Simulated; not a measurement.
Single-point calculation of TaN (part 2 of 2)

TaN (P6₃mc, 4 atoms in the cell); DFT PBEsol+U, scalar-relativistic, plane waves, PAW, Ueff = 6 eV on Ta atom 1 d; Ueff = 6 eV on Ta atom 2 d, spin-polarised; cutoff 420 eV, 7×7×4 k-mesh, Gaussian smearing of 0.05 eV, collinear spins. The structure derives from an entry of the Crystallography Open Database. It belongs to a series of runs on one base structure; here: ferromagnetic start, free, natural orbitals of the symmetric run filled by rank.

Geometry of the input (Å; fractional positions):
```
3.0500  0.0000  0.0000
-1.5250  2.6414  0.0000
0.0000  0.0000  4.9400
Ta 0.3333  0.6667  0.0000
Ta 0.6667  0.3333  0.5000
N  0.3333  0.6667  0.3850
N  0.6667  0.3333  0.8850
```

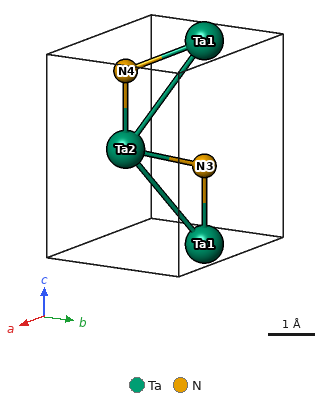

Figure 1. The structure (ball-and-stick view of the cell of the calculation, seen at an oblique angle; atoms are numbered from 1 in the order of the input).

## Output, continued
```
SCF iter   1: F=—  HF=-20349.247496 eV  |F-HF|=—  |Δ(HF+E_count)|=         —  Δρ=1.06e-1 (↑1.00e-1 ↓1.06e-1)  dr2=9.30e0  dr2_m=1.71e0  M=1.832 μB ∫|m|=2.065 μB  β_m=0.30  ethr=3.10e-3  ⟨swp⟩=5.9  Hψ=5334  notcnv=0
preconditioner: auto → Kerker (q_TF=auto, 2.683 Å⁻¹)  [metal: Δε(μ)=0.033 eV  Ē_g=13.342 eV  σ=0.050 eV  W_gap=0.33  n_scr=10 (ndim 8)  ℏωp=26.3 eV  f_vac=0.000  D(μ)=3.57/eV (n_scr^D=36)]
spin=Collinear: Kerker preconditioning applied to the charge; magnetization (m = ρ↑ − ρ↓) channel mixes plain (no charge-response kernel on spin).
SCF iter   2: F=—  HF=-20347.699847 eV  |F-HF|=—  |Δ(HF+E_count)|=    1.55e0  Δρ=6.89e-2 (↑6.11e-2 ↓6.89e-2)  dr2=2.95e0  dr2_m=8.60e-1  M=1.761 μB ∫|m|=2.043 μB  β_m=0.30  ethr=3.10e-3  ⟨swp⟩=2.0  Hψ=2239  notcnv=0  defer=65
SCF iter   3: F=—  HF=-20347.089040 eV  |F-HF|=—  |Δ(HF+E_count)|=   6.11e-1  Δρ=4.12e-2 (↑3.47e-2 ↓4.12e-2)  dr2=2.27e-1  dr2_m=4.27e-1  M=1.725 μB ∫|m|=2.032 μB  β_m=0.30  ethr=3.10e-3  ⟨swp⟩=2.7  Hψ=1938  notcnv=0  defer=64
SCF iter   4: F=—  HF=-20347.112880 eV  |F-HF|=—  |Δ(HF+E_count)|=   2.38e-2  Δρ=2.61e-2 (↑2.57e-2 ↓2.61e-2)  dr2=8.93e-3  dr2_m=2.42e-1  M=1.585 μB ∫|m|=1.917 μB  β_m=0.30  ethr=6.30e-4  ⟨swp⟩=2.9  Hψ=2278  notcnv=0  defer=70
SCF iter   5: F=—  HF=-20347.152857 eV  |F-HF|=—  |Δ(HF+E_count)|=   4.00e-2  Δρ=1.91e-2 (↑1.91e-2 ↓1.85e-2)  dr2=2.21e-3  dr2_m=1.28e-1  M=1.539 μB ∫|m|=1.881 μB  β_m=0.30  ethr=2.48e-5  ⟨swp⟩=2.5  Hψ=1639  notcnv=0  defer=70
SCF iter   6: F=—  HF=-20347.176279 eV  |F-HF|=—  |Δ(HF+E_count)|=   2.34e-2  Δρ=1.35e-2 (↑1.34e-2 ↓1.35e-2)  dr2=1.22e-4  dr2_m=6.59e-2  M=1.518 μB ∫|m|=1.864 μB  β_m=0.30  ethr=6.14e-6  ⟨swp⟩=2.4  Hψ=1888  notcnv=0  defer=70
SCF iter   7: F=—  HF=-20347.188162 eV  |F-HF|=—  |Δ(HF+E_count)|=   1.19e-2  Δρ=9.68e-3 (↑9.68e-3 ↓9.64e-3)  dr2=4.75e-5  dr2_m=3.40e-2  M=1.505 μB ∫|m|=1.853 μB  β_m=0.30  ethr=3.38e-7  ⟨swp⟩=2.4  Hψ=1974  notcnv=0  defer=70
Mixer restart at iter 7: flushing history
spin-set hold released at iteration 7 (site moments contracting): the magnetisation degrees of freedom join the quasi-Newton model from the next iteration; the mixer history was flushed
SCF iter   8: F=—  HF=-20347.194374 eV  |F-HF|=—  |Δ(HF+E_count)|=   6.21e-3  Δρ=6.96e-3 (↑6.96e-3 ↓6.90e-3)  dr2=3.62e-5  dr2_m=1.75e-2  M=1.498 μB ∫|m|=1.847 μB  β_m=0.65  ethr=1.32e-7  ⟨swp⟩=2.6  Hψ=2002  notcnv=0  defer=70
SCF iter   9: F=—  HF=-20347.201267 eV  |F-HF|=—  |Δ(HF+E_count)|=   6.89e-3  Δρ=1.91e-4 (↑1.91e-4 ↓1.71e-4)  dr2=4.51e-6  dr2_m=1.07e-5  M=1.482 μB ∫|m|=1.831 μB  β_m=0.82  ethr=1.01e-7  ⟨swp⟩=3.5  Hψ=2536  notcnv=0  defer=70
SCF iter  10: F=—  HF=-20347.201287 eV  |F-HF|=—  |Δ(HF+E_count)|=   1.95e-5  Δρ=7.46e-5 (↑7.46e-5 ↓7.29e-5)  dr2=9.23e-7  dr2_m=1.75e-6  M=1.483 μB ∫|m|=1.831 μB  β_m=0.91  ethr=1.25e-8  ⟨swp⟩=2.1  Hψ=1861  notcnv=0  defer=70
SCF iter  11: F=—  HF=-20347.201291 eV  |F-HF|=—  |Δ(HF+E_count)|=   4.04e-6  Δρ=1.03e-5 (↑9.60e-6 ↓1.03e-5)  dr2=7.63e-8  dr2_m=2.23e-8  M=1.484 μB ∫|m|=1.831 μB  β_m=0.91  ethr=2.78e-10  ⟨swp⟩=12.8  Hψ=9150  notcnv=0
Mixer restart at iter 11: flushing history
SCF iter  12: F=—  HF=-20347.208223 eV  |F-HF|=—  |Δ(HF+E_count)|=         —  Δρ=3.95e-5 (↑2.21e-5 ↓3.95e-5)  dr2=4.14e-7  dr2_m=2.80e-7  M=1.483 μB ∫|m|=1.830 μB  β_m=0.91  ethr=2.12e-10  ⟨swp⟩=3.1  Hψ=2265  notcnv=0
SCF iter  13: F=—  HF=-20353.540001 eV  |F-HF|=—  |Δ(HF+E_count)|=    6.33e0  Δρ=2.28e-2 (↑2.09e-2 ↓2.28e-2)  dr2=3.43e-1  dr2_m=8.65e-2  M=0.679 μB ∫|m|=1.001 μB  β_m=0.08  ethr=2.12e-10  ⟨swp⟩=8.1  Hψ=6470  notcnv=0  defer=10
SCF iter  14: F=—  HF=-20353.641773 eV  |F-HF|=—  |Δ(HF+E_count)|=   1.02e-1  Δρ=2.06e-2 (↑1.90e-2 ↓2.06e-2)  dr2=2.55e-1  dr2_m=7.75e-2  M=0.639 μB ∫|m|=0.948 μB  β_m=0.07  ethr=2.12e-10  ⟨swp⟩=5.7  Hψ=4579  notcnv=0  defer=66
SCF iter  15: F=—  HF=-20353.680750 eV  |F-HF|=—  |Δ(HF+E_count)|=   3.90e-2  Δρ=1.68e-2 (↑1.56e-2 ↓1.68e-2)  dr2=1.45e-1  dr2_m=5.81e-2  M=0.585 μB ∫|m|=0.879 μB  β_m=0.23  ethr=2.12e-10  ⟨swp⟩=6.3  Hψ=4703  notcnv=0  defer=66
SCF iter  16: F=—  HF=-20353.949928 eV  |F-HF|=—  |Δ(HF+E_count)|=   2.69e-1  Δρ=1.04e-2 (↑1.04e-2 ↓8.18e-3)  dr2=1.65e-2  dr2_m=2.51e-2  M=0.515 μB ∫|m|=0.728 μB  β_m=0.62  ethr=2.12e-10  ⟨swp⟩=6.9  Hψ=5148  notcnv=0  defer=66
SCF iter  17: F=—  HF=-20354.346882 eV  |F-HF|=—  |Δ(HF+E_count)|=   3.97e-1  Δρ=5.11e-3 (↑5.11e-3 ↓2.86e-3)  dr2=5.53e-3  dr2_m=4.81e-3  M=0.173 μB ∫|m|=0.272 μB  β_m=0.73  ethr=2.12e-10  ⟨swp⟩=7.1  Hψ=5713  notcnv=0  defer=76
SCF iter  18: F=—  HF=-20354.353156 eV  |F-HF|=—  |Δ(HF+E_count)|=   6.27e-3  Δρ=1.87e-3 (↑1.87e-3 ↓1.62e-3)  dr2=4.84e-4  dr2_m=9.98e-4  M=0.165 μB ∫|m|=0.209 μB  β_m=0.86  ethr=2.12e-10  ⟨swp⟩=5.8  Hψ=4722  notcnv=0  defer=75
SCF iter  19: F=—  HF=-20354.353811 eV  |F-HF|=—  |Δ(HF+E_count)|=   6.55e-4  Δρ=3.01e-4 (↑2.62e-4 ↓3.01e-4)  dr2=4.08e-5  dr2_m=1.98e-5  M=0.170 μB ∫|m|=0.207 μB  β_m=0.85  ethr=2.12e-10  ⟨swp⟩=4.7  Hψ=3392  notcnv=0  defer=75
SCF iter  20: F=—  HF=-20354.353879 eV  |F-HF|=—  |Δ(HF+E_count)|=   6.83e-5  Δρ=8.11e-5 (↑8.11e-5 ↓7.67e-5)  dr2=4.27e-6  dr2_m=9.03e-7  M=0.169 μB ∫|m|=0.201 μB  β_m=0.93  ethr=2.12e-10  ⟨swp⟩=4.1  Hψ=3131  notcnv=0  defer=75
SCF iter  21: F=—  HF=-20354.353884 eV  |F-HF|=—  |Δ(HF+E_count)|=   4.32e-6  Δρ=2.77e-5 (↑2.77e-5 ↓1.88e-5)  dr2=2.37e-7  dr2_m=1.33e-7  M=0.169 μB ∫|m|=0.200 μB  β_m=0.96  ethr=2.12e-10  ⟨swp⟩=3.1  Hψ=2352  notcnv=0  defer=75
iter 22 did not close the SCF: its close was put off for a magnetic moment that had not settled (scf_convergence_deferred on its scf_iter line)
SCF iter  22: F=-20354.353885 eV  HF=-20354.353884 eV  |F-HF|=2.58e-8  |Δ(HF+E_count)|=   7.90e-7  Δρ=1.15e-5 (↑1.15e-5 ↓9.98e-6)  dr2=4.59e-8  dr2_m=3.22e-8  M=0.168 μB ∫|m|=0.200 μB  β_m=0.98  ethr=2.12e-10  ⟨swp⟩=14.3  Hψ=7916  notcnv=0
iter 23 did not close the SCF: its close was put off for a magnetic moment that had not settled (scf_convergence_deferred on its scf_iter line)
SCF iter  23: F=-20354.353885 eV  HF=-20354.353885 eV  |F-HF|=4.52e-9  |Δ(HF+E_count)|=   7.04e-8  Δρ=3.29e-6 (↑3.29e-6 ↓1.39e-6)  dr2=2.99e-9  dr2_m=1.57e-9  M=0.168 μB ∫|m|=0.200 μB  β_m=0.99  ethr=1.27e-10  ⟨swp⟩=5.8  Hψ=6502  notcnv=0
iter 24 did not close the SCF: its close was put off for a magnetic moment that had not settled (scf_convergence_deferred on its scf_iter line)
SCF iter  24: F=-20354.353885 eV  HF=-20354.353885 eV  |F-HF|=4.18e-10  |Δ(HF+E_count)|=   1.14e-8  Δρ=7.79e-7 (↑7.79e-7 ↓6.98e-7)  dr2=1.69e-10  dr2_m=1.51e-10  M=0.168 μB ∫|m|=0.199 μB  β_m=1.00  ethr=8.30e-12  ⟨swp⟩=5.1  Hψ=6156  notcnv=0
SCF iter  25: F=-20354.353885 eV  HF=-20354.353885 eV  |F-HF|=2.91e-11  |Δ(HF+E_count)|=   1.01e-9  Δρ=1.73e-7 (↑1.73e-7 ↓1.32e-7)  dr2=2.79e-11  dr2_m=1.60e-12  M=0.168 μB ∫|m|=0.199 μB  ethr=1.00e-12  ⟨swp⟩=4.7  Hψ=5484  notcnv=0
WARN: hamiltonian.hubbard: on 2 of 4 specified blocks the occupation matrix of this SCF's result fails the test of the specified filling. At site 0 ↑ (sites count from 0 in the list of atoms of the cell that this SCF solves) the least filled combination of the orbitals specified full has occupation 0.461, and the fullest combination of the orbitals specified empty has occupation 0.431; the filling counts as kept where the first is at least 0.75 and exceeds the second by more than 0.25. The same holds at site 1 ↑. The state of this SCF's result may not hold the specified filling, though these bounds can also misjudge a state that does. This warning does not say which state is lower in energy, or whether the specified filling is a self-consistent state at all; see hamiltonian.hubbard.sites[].starting_ns, Limitations, and scf.initial_density.shell_occupations in the input reference
SCF 1 converged in 25 iterations: F = -20354.353885 eV  dr2 = 2.79e-11
  greatest PAW one-centre occupation: 1.000 electrons in one spin orbital (limit 2), on the Ta atom at site 1 (counted from 0), in its partial waves of l = 0
SCF converged after 25 iterations
Magnetization: 0.1682 μB (18.0841 up, 17.9159 down)
Absolute magnetization: 0.1995 μB (∫|ρ↑−ρ↓|, with the PAW one-centre terms)
Spin contamination: 0.0026 ħ² per cell (⟨S²⟩ above its minimum at these occupations)
Per-site moments (μB) at R_I (Å): [(0.027354915404443115, 0.7632448712597455), (0.02735491540444318, 0.7632448712597455), (-0.007063297637190863, 0.7632448712597455), (-0.007063297637190872, 0.7632448712597455)]
Free energy (F): -20354.353885 eV
Harris-Foulkes:  -20354.353885 eV  (|F-HF|=2.91e-11)
Internal energy: -20354.352120 eV  (E = F + TS)
E sigma→0 (E₀):  -20354.353002 eV
Entropy (-TS):   -0.001764 eV (-0.441 meV/atom)
Fermi energy:    23.056247 eV
--- Per-component energies (eV) ---
  E_band       = -48.554751
  E_kinetic    = 1043.059352
  E_local      = -1348.383903  (includes V_loc(G=0)·N_el)
  E_nonlocal   = 139.141426
  E_hartree    = 484.674083
  E_xc         = -565.488656
  E_vxc        = -575.708537  (∫ρ·V_xc dr)
  E_hubbard    = 14.123233  (on-site DFT+U / exact-exchange correction)
  E_vhub       = 4.354324  (the Hubbard potential's part of the band-sum identity)
  E_paw        = -16799.648824  (= ΣΔE_a)
  E_vpaw       = -280.366174  (= ΣTr[D̂ρ^β])
  E_aug_tail   = 0.000587  (compensation charges beyond the density's cutoff)
  E_ewald      = -3322.312910
  E_core_change = 0.483491  (= ΣΔE_core)
  E_smearing   = -0.001764  (= −TS)
  E_closure    = 0.000000  (closes the sum)
  Σ components = -20354.353885   (vs F -20354.353885, Δ=0.00e0)
--- Specified on-site occupations, and those of the state reported ---
  electrons in the specified blocks: 4.2000 specified, 7.9640 found
  site 1 (l=d) ↑: largest change of an orbital's occupation 0.5090; electrons 2.0000 specified, 2.0361 found; spectral distance 0.9455
  site 0 (l=d) ↑: largest change of an orbital's occupation 0.5090; electrons 2.0000 specified, 2.0361 found; spectral distance 0.9455
  site 0 (l=d) ↓: largest change of an orbital's occupation 0.4374; electrons 0.1000 specified, 1.9459 found; spectral distance 0.8416
  site 1 (l=d) ↓: largest change of an orbital's occupation 0.4374; electrons 0.1000 specified, 1.9459 found; spectral distance 0.8416
--- Forces (eV/Å), atoms counted from 1 ---
  atom   1  Ta    -0.00000000     0.00000000     2.24712133
  atom   2  Ta    -0.00000000    -0.00000000     2.24712133
  atom   3  N      0.00000000     0.00000000    -2.24712212
  atom   4  N     -0.00000000    -0.00000000    -2.24712212
  max |Σ_I F_I| component: 1.58e-6 eV/Å
--- Stress (GPa, compression-positive) ---
      138.378155       0.000000       0.000000
        0.000000     138.378155       0.000000
        0.000000       0.000000     121.307974
  P = ⅓ Tr σ = 132.6881 GPa (1326.881 kbar)
--- Band table (eV; the first three rows and the last of 48) ---
  k-point 0 ↑: bands = ["-45.9112", "-45.8033", "-13.6947", "-12.5702", "-12.5702", "-12.3796", "-12.3796", "-12.3496", "3.4718", "5.2164", "13.9133", "13.9133", "14.3096", "14.9285", "14.9285", "15.0825", "22.2389", "22.4955", "22.4955", "24.8670", "25.7972", "25.7972", "27.2211", "28.1434"]
  k-point 1 ↑: bands = ["-45.8968", "-45.8195", "-13.5159", "-12.5675", "-12.5426", "-12.5426", "-12.4078", "-12.4078", "3.8472", "5.1025", "13.9130", "14.0174", "14.0174", "14.3809", "14.7283", "14.7283", "23.0509", "23.0602", "23.0602", "25.3125", "25.7119", "25.7119", "27.9579", "28.4377"]
  k-point 2 ↑: bands = ["-45.8590", "-45.8590", "-13.0611", "-13.0611", "-12.4754", "-12.4754", "-12.4754", "-12.4754", "4.6102", "4.6102", "13.6534", "13.6534", "14.3264", "14.3264", "14.3264", "14.3264", "24.4892", "24.4892", "24.4892", "24.4892", "24.4956", "24.4956", "29.3868", "29.3868"]
  k-point 23 ↓: bands = ["-45.7586", "-45.7586", "-13.5499", "-13.5499", "-12.9670", "-12.9670", "-12.5825", "-12.5825", "6.1768", "6.1768", "13.9713", "13.9713", "15.4277", "15.4277", "16.4695", "16.4695", "21.3036", "21.3036", "24.8733", "24.8733", "26.1723", "26.1723", "27.5584", "27.5584"]
Occupation matrices written to [file]
--- Löwdin populations: 4 sites ---
  site symbol       q [e]    m [muB]
     0     Ta     12.3281     0.0945
     1     Ta     12.3281     0.0945
     2      N      5.5549    -0.0116
     3      N      5.5549    -0.0116
  spilling = 0.006504 (of n_electrons = 36.000000)
--- Occupation matrices: 2 shells (run DFT+U table (all-electron-ortho-atomic); ε = 1.97e-4) ---
  Ta0 d_5D: site group C3v (3m)
  Ta0 d_5D up     Tr n = 2.0361  λ = 0.342 0.342 0.431 0.461 0.461  [2× xz 0.36 (E 1.00) E(1.00) | z2 1.00 (T2 1.00) A1(1.00) | 2× x2-y2 0.36 (T2 1.00) E(1.00)]
  Ta0 d_5D dn     Tr n = 1.9459  λ = 0.301 0.301 0.430 0.457 0.457  [2× xz 0.35 (E 1.00) E(1.00) | z2 1.00 (T2 1.00) A1(1.00) | 2× x2-y2 0.35 (T2 1.00) E(1.00)]
  specified occupation → Ta0 d_5D up: matrix, ‖Δ‖_F = 0.9455, Tr Δ = -0.0361, displaced = 1.0361, d_λ = 0.9455; orbital distance = 0.0015
  specified occupation → Ta0 d_5D dn: matrix, ‖Δ‖_F = 0.8416, Tr Δ = -1.8459, displaced = 0.9230, d_λ = 0.8416; orbital distance = 0.0000
  Ta1 d_5D: site group C3v (3m)
  Ta1 d_5D up     Tr n = 2.0361  λ = 0.342 0.342 0.431 0.461 0.461  [2× xz 0.36 (E 1.00) E(1.00) | z2 1.00 (T2 1.00) A1(1.00) | 2× x2-y2 0.36 (T2 1.00) E(1.00)]
  Ta1 d_5D dn     Tr n = 1.9459  λ = 0.301 0.301 0.430 0.457 0.457  [2× xz 0.35 (E 1.00) E(1.00) | z2 1.00 (T2 1.00) A1(1.00) | 2× x2-y2 0.35 (T2 1.00) E(1.00)]
  specified occupation → Ta1 d_5D up: matrix, ‖Δ‖_F = 0.9455, Tr Δ = -0.0361, displaced = 1.0361, d_λ = 0.9455; orbital distance = 0.0015
  specified occupation → Ta1 d_5D dn: matrix, ‖Δ‖_F = 0.8416, Tr Δ = -1.8459, displaced = 0.9230, d_λ = 0.8416; orbital distance = 0.0000
  Tr n, λ and their labels are of the run-group-symmetrised matrices; stabiliser: 12 of 24 elements of G0×{1,Θ} (closed), max defect 7.4e-16 at τ = 4.2e-5
```

## Summary

| quantity | value |
| --- | --- |
| outcome | converged |
| space group (tolerance 0.01 Å) | P6₃mc (186) |
| electrons treated | 36 |
| free energy | −20354.3539 eV |
| Fermi energy | 23.056 eV |
| gap on the k-point mesh | none (metallic) |
| net moment of the cell | 0.17 μB |
| integrated absolute moment | 0.20 μB |
| pressure | 132.69 GPa |
| largest force (length of the vector) | 2.247 eV/Å |
| hardware | 2 threads of Arm Neoverse N1, 16 GiB of memory available, shared host |
| wall time | 21 s (CPU time 39 s) |
| peak memory | 0.36 GiB |

## Remarks

The program warns: the typed occupations were not kept. Spin–orbit coupling is left out, which matters for Ta. The cell is under a pressure of 133 GPa at this level, so it is not at its volume of zero pressure.
